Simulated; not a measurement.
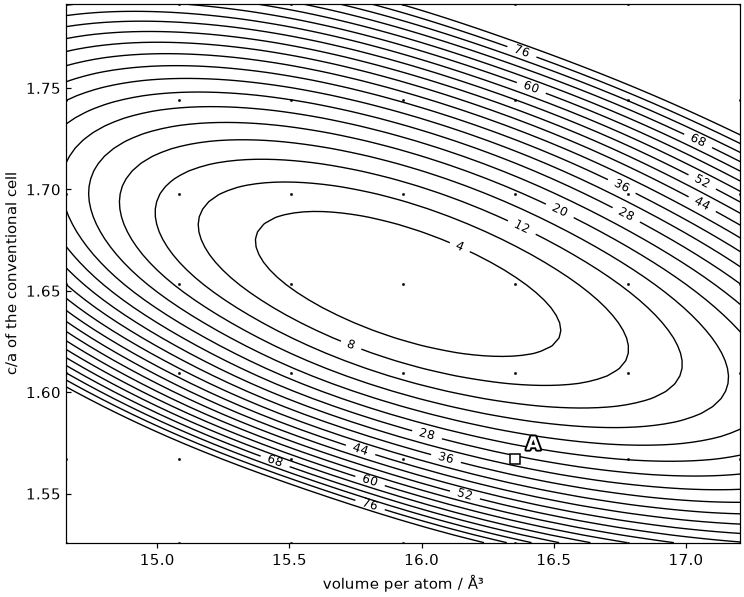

CaC₂ (I4/mmm, No. 139; 3 atoms in the cell). The energy is mapped over volume and the cell's shape. The first coordinate is: volume per atom; the second: c/a of the conventional cell. Nothing is relaxed (fractional coordinates fixed). The scan uses a 7 × 7 grid. Points are written as (first, second). All energies are given in meV/atom relative to the lowest grid point. Computed with an electronic-structure code, DFT r2SCAN, scalar-relativistic, plane waves, PAW. Settings: cutoff 520 eV, k-mesh 12×12×12, gaussian smearing 0.05 eV, no spin polarisation.

In the figure: contour lines labelled in meV/atom (none above 80), dots at the grid points, the point A. Between grid points the surface is interpolated.

Is A at rest? If not, where is it pushed?

Answer. A, at (16.36 Å³, 1.567), is not a stationary point. The computed force is 21 meV/atom for each Å³ towards larger values of volume per atom and 810 meV/atom for each unit towards larger values of c/a of the conventional cell.

The run behind this (3 atoms in its input) took 14 min of wall time on one thread of Arm Neoverse V1. Launch command: `dft run input.yaml --threads 1 --pin off --max-ram 2048MiB --backend cpu --events-out ev --progress --plain --runs-dir out`. The host was shared, so the time is rough. The program was a development build.
